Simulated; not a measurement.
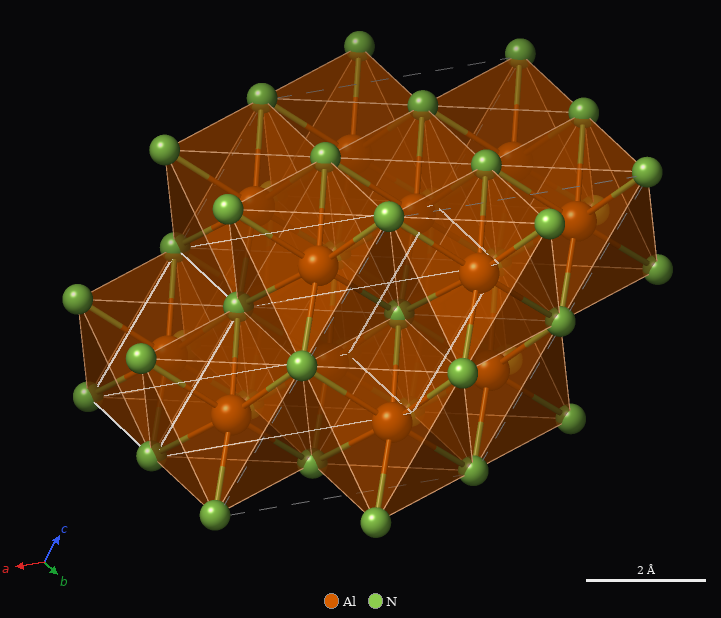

An orthographic polyhedral view of the structure, from a general direction. The solid frame is a single conventional unit cell within a 1×2×2 block. Some atoms of the next cells are drawn as well.

Edges and angles: a = 4.76 Å, b = 2.72 Å, c = 2.95 Å, α = 90.00°, β = 122.83°, γ = 90.00°.

Bonds are drawn for Al–N up to 2.38 Å (cut-off distances).

The composition is AlN.

**What lattice type does the structure have?**

Base-centred monoclinic.

**To which atoms is each N bonded?**

Each N has six Al in a distorted octahedral arrangement at about 1.9 to 2.1 Å.

**What is the coordination of Al?**

Six N in a distorted octahedral arrangement at about 1.9 to 2.1 Å.

**Describe the bonded network.**

The bonds build a three-dimensional framework.

**State the type of polyhedra and their mode of sharing.**

The polyhedra are AlN6 octahedra; they share corners and edges.

The initial geometry was a structure listed in the Materials Project. The cell was then strained or its atoms displaced on purpose. It went into a calculation with the program.

At this level of theory the cell isn't at rest (compressed, at 15 GPa and force components up to 1.1 eV/Å), so its distances can differ from those at equilibrium, the more so the softer the solid.

Cost: the PBEsol single point behind this (2 atoms in its input) took 7.4 s of wall time on one thread (processor not recorded). Command: `dft run input.yaml --threads 1 --pin off --max-ram 1331MiB --backend cpu --events-out ev --progress --plain --runs-dir out`. The program was a development build.
